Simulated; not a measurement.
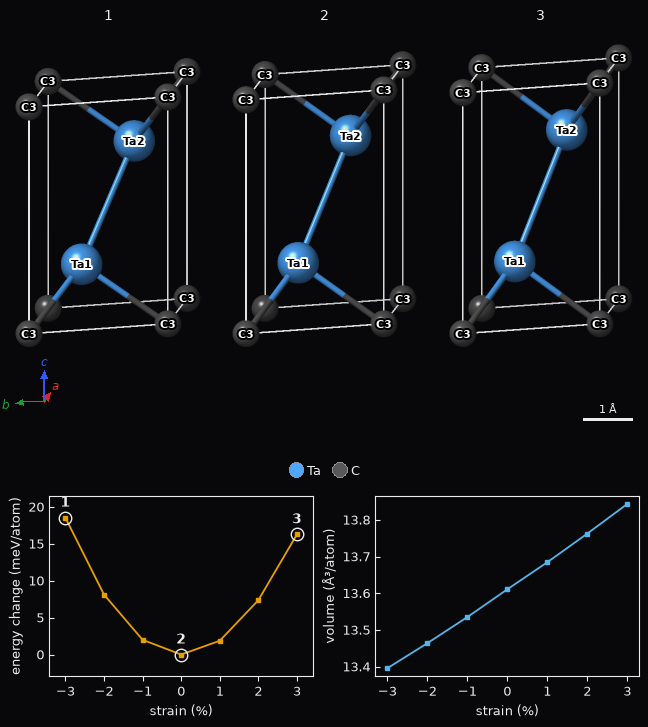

Members of a series of calculations on a crystal of Ta$_{2}$C (set up in P-3m1), marked on the first curve. The picture is a ball-and-stick view of the cell of the calculation, seen from a free direction.

All numbers below come from DFT PBEsol, scalar-relativistic, plane waves, PAW. Set-up: plane-wave cutoff 420 eV; k-point mesh 18 × 18 × 10; occupations gaussian; smearing width 0.1 eV; no spin polarisation.

Describe the series.

Uniaxial strain along c; a, b and atoms relaxed. 1 (strain −3.0 %): energy change 18.5 meV/atom, volume 13.40 Å³ per atom. 2 (strain 0.0 %): energy change 0.0 meV/atom, volume 13.61 Å³ per atom. 3 (strain 3.0 %): energy change 16.3 meV/atom, volume 13.84 Å³ per atom. The rest compares 1 with 3. Cell: a = b 3.118 → 3.076 Å (−1.3 %), c 4.773 → 5.069 Å (+6.2 %). Volume +3.3 %. Near-neighbour distances before and after: Ta–Ta 2.959 → 3.086 Å, Ta–Ta 3.021 → 3.103 Å, Ta–Ta 3.118 → 3.076 Å.

Wall times with 3 atoms in the input, where recorded: PBEsol single point, 12 s; PBEsol cell relaxation (6 runs), 3.2 to 4.8 min each. They ran on one thread of Arm Neoverse V1. The times give a sense of scale, and aren't a controlled comparison. The hosts were shared, and the program was a development build.
